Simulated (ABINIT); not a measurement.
GaP: optical-spectrum calculation (part 2 of 2)

The same run, continued: GaP (P6₃mc, 4 atoms in the cell); Kohn-Sham DFT of a periodic cell, PBEsol, PseudoDojo NC SR PBEsol v0.4.1 standard, no spin polarisation (ABINIT 10.8.3); cutoff 979.61 eV, 8×8×4 k-mesh, fixed occupations. The structure derives from a Materials Project entry.

Geometry of the input (Å; fractional positions):
```
3.8417  0.0000  0.0000
-1.9209  3.3270  0.0000
0.0000  0.0000  6.3329
Ga 0.3333  0.6667  0.0001
Ga 0.6667  0.3333  0.5001
P  0.3333  0.6667  0.3739
P  0.6667  0.3333  0.8739
```

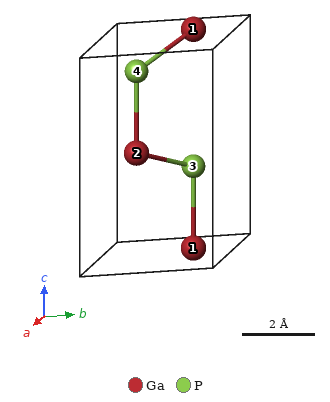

Fig. 1: The structure (ball-and-stick view of the cell of the calculation, seen slightly off an axis; atoms are numbered from 1 in the order of the input).

**What the program printed, continued**
```
--- !ResultsGS
iteration_state: {dtset: 1, }
comment   : Summary of ground state results
lattice_vectors:
- [  7.2597965,   0.0000000,   0.0000000, ]
- [ -3.6298983,   6.2871682,   0.0000000, ]
- [  0.0000000,   0.0000000,  11.9675084, ]
lattice_lengths: [   7.25980,    7.25980,   11.96751, ]
lattice_angles: [ 90.000,  90.000, 120.000, ] # degrees, (23, 13, 12)
lattice_volume:   5.4623971E+02
convergence: {deltae: -4.832E-12, res2:  2.878E-13, residm:  8.261E-12, diffor: null, }
etotal    :  -1.66602314E+02
entropy   :   0.00000000E+00
fermie    :   1.61364073E-01
cartesian_stress_tensor: # hartree/bohr^3
- [  4.97756430E-05,  -6.14638375E-14,   0.00000000E+00, ]
- [ -6.14638375E-14,   4.97756427E-05,   0.00000000E+00, ]
- [  0.00000000E+00,   0.00000000E+00,   4.91585095E-05, ]
pressure_GPa:  -1.4584E+00
xred      :
- [  3.3333E-01,   6.6667E-01,   5.4490E-05, Ga]
- [  6.6667E-01,   3.3333E-01,   5.0005E-01, Ga]
- [  3.3333E-01,   6.6667E-01,   3.7395E-01,  P]
- [  6.6667E-01,   3.3333E-01,   8.7395E-01,  P]
cartesian_forces: # hartree/bohr
- [ -0.00000000E+00,  -2.56965787E-28,  -6.81969781E-05, ]
- [ -0.00000000E+00,  -2.56965787E-28,  -6.81969781E-05, ]
- [ -0.00000000E+00,   4.28276312E-28,   6.81969781E-05, ]
- [ -0.00000000E+00,   8.56552624E-29,   6.81969781E-05, ]
force_length_stats: {min:   6.81969781E-05, max:   6.81969781E-05, mean:   6.81969781E-05, }
...

 Integrated electronic density in atomic spheres:
 ------------------------------------------------
 Atom  Sphere_radius  Integrated_density
    1        2.00000         10.83331543
    2        2.00000         10.83331543
    3        2.00000          2.77647442
    4        2.00000          2.77647442
================================================================================

 ----iterations are completed or convergence reached----

 Mean square residual over all n,k,spin=   23.075E-15; max=  82.606E-13
 reduced coordinates (array xred) for    4 atoms
       0.333333333333      0.666666666667      0.000054490000
       0.666666666667      0.333333333333      0.500054490000
       0.333333333333      0.666666666667      0.373945510000
       0.666666666667      0.333333333333      0.873945510000
 rms dE/dt=  4.7120E-04; max dE/dt=  8.1557E-04; dE/dt below (all hartree)
    1       0.000000000000      0.000000000000      0.000815565611
    2       0.000000000000      0.000000000000      0.000815565611
    3       0.000000000000     -0.000000000000     -0.000816730208
    4       0.000000000000     -0.000000000000     -0.000816730208

 cartesian coordinates (angstrom) at end:
    1      0.00000000001764     2.21801743071095     0.00034508150422
    2      1.92085944100653     1.10900871535547     3.16681144436172
    3      0.00000000001764     2.21801743071095     2.36817175791318
    4      1.92085944100653     1.10900871535547     5.53463812077068

 cartesian forces (hartree/bohr) at end:
    1     -0.00000000000000    -0.00000000000000    -0.00006819697806
    2     -0.00000000000000    -0.00000000000000    -0.00006819697806
    3     -0.00000000000000     0.00000000000000     0.00006819697806
    4     -0.00000000000000     0.00000000000000     0.00006819697806
 frms,max,avg= 3.9373544E-05 6.8196978E-05   0.000E+00  0.000E+00  4.866E-08 h/b

 cartesian forces (eV/Angstrom) at end:
    1     -0.00000000000000    -0.00000000000000    -0.00350682961001
    2     -0.00000000000000    -0.00000000000000    -0.00350682961001
    3     -0.00000000000000     0.00000000000000     0.00350682961001
    4     -0.00000000000000     0.00000000000000     0.00350682961001
 frms,max,avg= 2.0246690E-03 3.5068296E-03   0.000E+00  0.000E+00  2.502E-06 e/A
 length scales=  1.000000000000  1.000000000000  1.000000000000 bohr
              =  0.529177210544  0.529177210544  0.529177210544 angstroms
 Fermi (or HOMO) energy (hartree) =   0.16136   Average Vxc (hartree)=  -0.36803
 Eigenvalues (hartree) for nkpt=  20  k points:
 kpt#   1, nband= 18, wtk=  0.00781, kpt=  0.0000  0.0000  0.1250 (reduced coord)
  -0.37873   -0.37597   -0.37569   -0.37569   -0.37520   -0.37520   -0.37255   -0.37255
  -0.37186   -0.37186   -0.29877   -0.22988   -0.07781    0.11895    0.11895    0.13549
   0.16136    0.16136
 prteigrs : prtvol=0 or 1, do not print more k-points.

--- !EnergyTerms
iteration_state     : {dtset: 1, }
comment             : Components of total free energy in Hartree
kinetic             :  1.30345673459817E+02
hartree             :  5.22700579758518E+01
xc                  : -4.55239476553829E+01
Ewald energy        : -9.63911332702997E+01
psp_core            :  4.19445281596027E+00
local_psp           : -1.37458384750502E+02
non_local_psp       : -7.40390324578208E+01
total_energy        : -1.66602313882376E+02
total_energy_eV     : -4.53347991252751E+03
band_energy         : -7.94823371479565E+00
...

 Cartesian components of stress tensor (hartree/bohr^3)
  sigma(1 1)=  4.97756430E-05  sigma(3 2)=  0.00000000E+00
  sigma(2 2)=  4.97756427E-05  sigma(3 1)=  0.00000000E+00
  sigma(3 3)=  4.91585095E-05  sigma(2 1)= -6.14638375E-14

-Cartesian components of stress tensor (GPa)         [Pressure= -1.4584E+00 GPa]
- sigma(1 1)=  1.46444998E+00  sigma(3 2)=  0.00000000E+00
- sigma(2 2)=  1.46444997E+00  sigma(3 1)=  0.00000000E+00
- sigma(3 3)=  1.44629328E+00  sigma(2 1)= -1.80832853E-09

================================================================================
== DATASET  2 ==================================================================

--- !DatasetInfo
iteration_state: {dtset: 2, }
dimensions: {natom: 4, nkpt: 20, mband: 28, nsppol: 1, nspinor: 1, nspden: 1, mpw: 5652, }
cutoff_energies: {ecut:  36.0, pawecutdg:  -1.0, }
electrons: {nelect:   3.60000000E+01, charge:   0.00000000E+00, occopt:   1.00000000E+00, tsmear:   1.00000000E-02, }
meta: {optdriver: 0, ionmov: 0, optcell: 0, iscf: -2, paral_kgb: 0, }
...

 mkfilename : getden/=0, take file _DEN from output of DATASET   1.

 Real(R)+Recip(G) space primitive vectors, cartesian coordinates (Bohr,Bohr^-1):
 R(1)=  7.2597965  0.0000000  0.0000000  G(1)=  0.1377449  0.0795271  0.0000000
 R(2)= -3.6298983  6.2871682  0.0000000  G(2)=  0.0000000  0.1590541  0.0000000
 R(3)=  0.0000000  0.0000000 11.9675084  G(3)=  0.0000000  0.0000000  0.0835596
 Unit cell volume ucvol=  5.4623971E+02 bohr^3
 Angles (23,13,12)=  9.00000000E+01  9.00000000E+01  1.20000000E+02 degrees

 getcut: wavevector=  0.0000  0.0000  0.0000  ngfft=  40  40  72
         ecut(hartree)=     36.000   => boxcut(ratio)=   2.03995
--------------------------------------------------------------------------------

================================================================================
 Non-SCF case, kpt    1 (  0.00000  0.00000  0.12500), residuals and eigenvalues=
  8.73E-13  8.64E-13  6.25E-13  8.03E-13  6.90E-13  2.64E-13  9.43E-13  6.00E-13
  2.71E-13  8.25E-13  3.32E-13  3.71E-13  5.23E-13  6.02E-13  6.24E-13  3.90E-13
  5.01E-13  4.61E-13  3.20E-13  8.14E-13  5.77E-13  7.18E-13  9.83E-13  7.25E-13
  7.67E-13  2.20E-09  2.42E-05  2.04E-06
 -3.7873E-01 -3.7597E-01 -3.7569E-01 -3.7569E-01 -3.7520E-01 -3.7520E-01
 -3.7255E-01 -3.7255E-01 -3.7186E-01 -3.7186E-01 -2.9877E-01 -2.2988E-01
 -7.7814E-02  1.1895E-01  1.1895E-01  1.3549E-01  1.6136E-01  1.6136E-01
  2.1227E-01  2.4515E-01  2.9737E-01  2.9737E-01  3.0729E-01  3.6018E-01
  3.6018E-01  4.5690E-01  4.5692E-01  4.6679E-01
 prteigrs : prtvol=0 or 1, do not print more k-points.

--- !ResultsGS
iteration_state: {dtset: 2, }
comment   : Summary of ground state results
lattice_vectors:
- [  7.2597965,   0.0000000,   0.0000000, ]
- [ -3.6298983,   6.2871682,   0.0000000, ]
- [  0.0000000,   0.0000000,  11.9675084, ]
lattice_lengths: [   7.25980,    7.25980,   11.96751, ]
lattice_angles: [ 90.000,  90.000, 120.000, ] # degrees, (23, 13, 12)
lattice_volume:   5.4623971E+02
convergence: {deltae:  0.000E+00, res2:  0.000E+00, residm:  9.918E-13, diffor:  0.000E+00, }
etotal    :  -1.66602314E+02
entropy   :   0.00000000E+00
fermie    :   1.61364073E-01
cartesian_stress_tensor: null
pressure_GPa: null
xred      :
- [  3.3333E-01,   6.6667E-01,   5.4490E-05, Ga]
- [  6.6667E-01,   3.3333E-01,   5.0005E-01, Ga]
- [  3.3333E-01,   6.6667E-01,   3.7395E-01,  P]
- [  6.6667E-01,   3.3333E-01,   8.7395E-01,  P]
cartesian_forces: null
force_length_stats: {min: null, max: null, mean: null, }
...

 Integrated electronic density in atomic spheres:
 ------------------------------------------------
 Atom  Sphere_radius  Integrated_density
    1        2.00000         10.83331543
    2        2.00000         10.83331543
    3        2.00000          2.77647442
    4        2.00000          2.77647442
================================================================================

 ----iterations are completed or convergence reached----

 Mean square residual over all n,k,spin=   55.516E-14; max=  99.181E-14
 reduced coordinates (array xred) for    4 atoms
       0.333333333333      0.666666666667      0.000054490000
       0.666666666667      0.333333333333      0.500054490000
       0.333333333333      0.666666666667      0.373945510000
       0.666666666667      0.333333333333      0.873945510000

 cartesian coordinates (angstrom) at end:
    1      0.00000000001764     2.21801743071095     0.00034508150422
    2      1.92085944100653     1.10900871535547     3.16681144436172
    3      0.00000000001764     2.21801743071095     2.36817175791318
    4      1.92085944100653     1.10900871535547     5.53463812077068
 length scales=  1.000000000000  1.000000000000  1.000000000000 bohr
              =  0.529177210544  0.529177210544  0.529177210544 angstroms
 Eigenvalues (hartree) for nkpt=  20  k points:
 kpt#   1, nband= 28, wtk=  0.00781, kpt=  0.0000  0.0000  0.1250 (reduced coord)
  -0.37873   -0.37597   -0.37569   -0.37569   -0.37520   -0.37520   -0.37255   -0.37255
  -0.37186   -0.37186   -0.29877   -0.22988   -0.07781    0.11895    0.11895    0.13549
   0.16136    0.16136    0.21227    0.24515    0.29737    0.29737    0.30729    0.36018
   0.36018    0.45690    0.45692    0.46679
 prteigrs : prtvol=0 or 1, do not print more k-points.

================================================================================
== DATASET  3 ==================================================================

--- !DatasetInfo
iteration_state: {dtset: 3, }
dimensions: {natom: 4, nkpt: 20, mband: 24, nsppol: 1, nspinor: 1, nspden: 1, mpw: 5652, }
cutoff_energies: {ecut:  36.0, pawecutdg:  -1.0, }
electrons: {nelect:   3.60000000E+01, charge:   0.00000000E+00, occopt:   1.00000000E+00, tsmear:   1.00000000E-02, }
meta: {optdriver: 8, wfk_task: 7, }
...

 mkfilename : getwfk/=0, take file _WFK from output of DATASET   2.

--------------------------------------------------------------------------------

 Computation of velocity matrix elements (DDK)

 Parameters extracted from the Abinit header:
    ecut:     36.0
    nkpt:    256
    mband:   28
    nsppol:  1
    nspinor: 1
    useylm:  0
    inclvkb: 2
    bmin: 1, bmax: 28
    Computing diagonal and off-diagonal matrix elements
    Between band index bmin: 1, bmax: 28

== END DATASET(S) ==============================================================
================================================================================

 -outvars: echo values of variables after computation  --------
            acell      1.0000000000E+00  1.0000000000E+00  1.0000000000E+00 Bohr
           etotal1    -1.6660231388E+02
           etotal3     0.0000000000E+00
            fcart1    -0.0000000000E+00 -2.5696578727E-28 -6.8196978063E-05
                      -0.0000000000E+00 -2.5696578727E-28 -6.8196978063E-05
                      -0.0000000000E+00  4.2827631212E-28  6.8196978063E-05
                      -0.0000000000E+00  8.5655262425E-29  6.8196978063E-05
            fcart3     0.0000000000E+00  0.0000000000E+00  0.0000000000E+00
                       0.0000000000E+00  0.0000000000E+00  0.0000000000E+00
                       0.0000000000E+00  0.0000000000E+00  0.0000000000E+00
                       0.0000000000E+00  0.0000000000E+00  0.0000000000E+00
            rprim      7.2597965397E+00  0.0000000000E+00  0.0000000000E+00
                      -3.6298982698E+00  6.2871682298E+00  0.0000000000E+00
                       0.0000000000E+00  0.0000000000E+00  1.1967508425E+01
           strten1     4.9775643018E-05  4.9775642739E-05  4.9158509536E-05
                       0.0000000000E+00  0.0000000000E+00 -6.1463837529E-14
           strten3     0.0000000000E+00  0.0000000000E+00  0.0000000000E+00
                       0.0000000000E+00  0.0000000000E+00  0.0000000000E+00
           xangst      1.7639170725E-11  2.2180174307E+00  3.4508150422E-04
                       1.9208594410E+00  1.1090087154E+00  3.1668114444E+00
                       1.7639170725E-11  2.2180174307E+00  2.3681717579E+00
                       1.9208594410E+00  1.1090087154E+00  5.5346381208E+00
             xred      3.3333333333E-01  6.6666666667E-01  5.4490000000E-05
                       6.6666666667E-01  3.3333333333E-01  5.0005449000E-01
                       3.3333333333E-01  6.6666666667E-01  3.7394551000E-01
                       6.6666666667E-01  3.3333333333E-01  8.7394551000E-01
 Calculation completed.
```

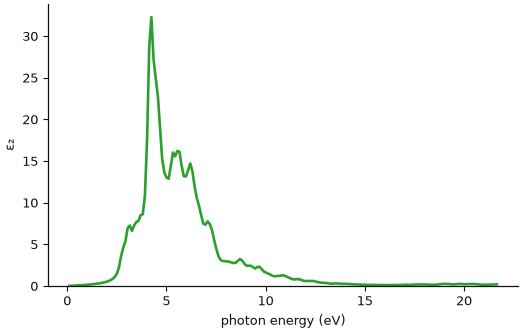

Fig. 2: Imaginary part of the dielectric function (first component that the program prints). The highest peak, 32.3, lies at 4.25 eV.

**Summary**

```json
{"quantity": "outcome", "value": "converged"}
{"quantity": "space group (tolerance 0.01 Å)", "value": "P6₃mc (186)"}
{"quantity": "electrons treated", "value": "36"}
{"quantity": "free energy", "value": "−4533.4799 eV"}
{"quantity": "Fermi energy", "value": "4.391 eV"}
{"quantity": "pressure", "value": "−1.46 GPa"}
{"quantity": "largest force (length of the vector)", "value": "0.004 eV/Å"}
```

**Remarks**

Points of doubt noted for this run: second order with scissor.

Hardware used: one thread of Intel Xeon at 2.7 GHz. The host was shared with other jobs.
